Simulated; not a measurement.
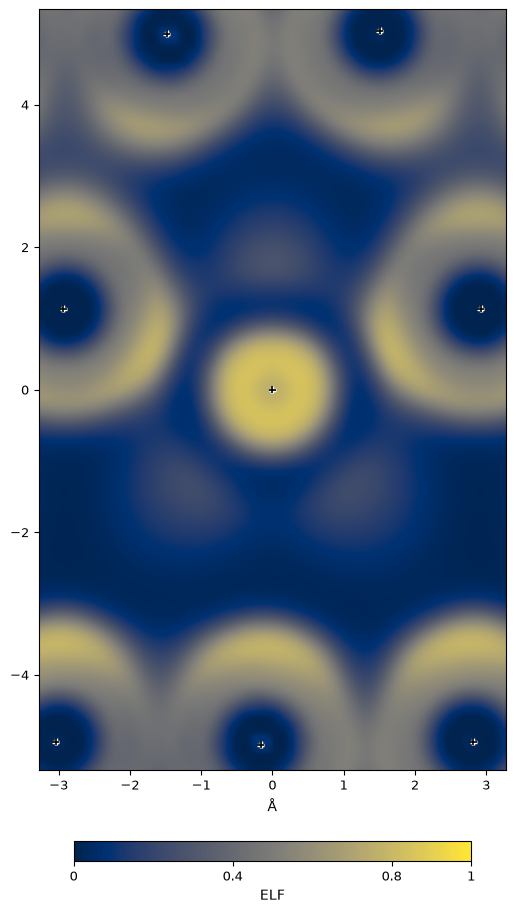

The electron localisation function on a plane through atoms (crosses mark nuclei in the plane).

These are results of DFT PBEsol, scalar-relativistic, plane waves, PAW, not measurements.

Candidates:
A. HfTe3, a = 5.86 Å, b = 3.83 Å, c = 10.06 Å, α = 90.00°, β = 97.51°, γ = 90.00°. Space group P2₁/m; a cell that goes back to a database of computed crystals (as listed there, or changed since), not necessarily the ambient phase.
B. Cs3Bi2I9, a = 8.33 Å, b = 8.33 Å, c = 21.28 Å, α = 90.00°, β = 90.00°, γ = 120.00°. Space group P6₃/mmc.
C. Te2Mo, a = 6.32 Å, b = 3.45 Å, c = 13.67 Å, α = 90.00°, β = 93.37°, γ = 90.00°. Space group P2₁/m; computed without spin polarisation.

Q: Which system is this?

A: Candidate A: HfTe3 on the (010) plane of the conventional cell, which holds Hf and Te. Te–Te (2.87 Å): the ELF is about 0.40 at the midpoint. Te–Te (2.99 Å): the ELF peaks at about 0.50 in the valence shell of Te, 1.2 Å from its nucleus, and is about 0.50 at the midpoint.

Timing: 3 timed runs behind this (PBEsol single point; inputs of 8 to 28 atoms) needed 2.4 to 13 min of wall time each, on 4 to 8 threads of Intel Xeon at 2.5 GHz (Skylake/Cascade Lake). The hosts were shared with other jobs. The program was a development build.
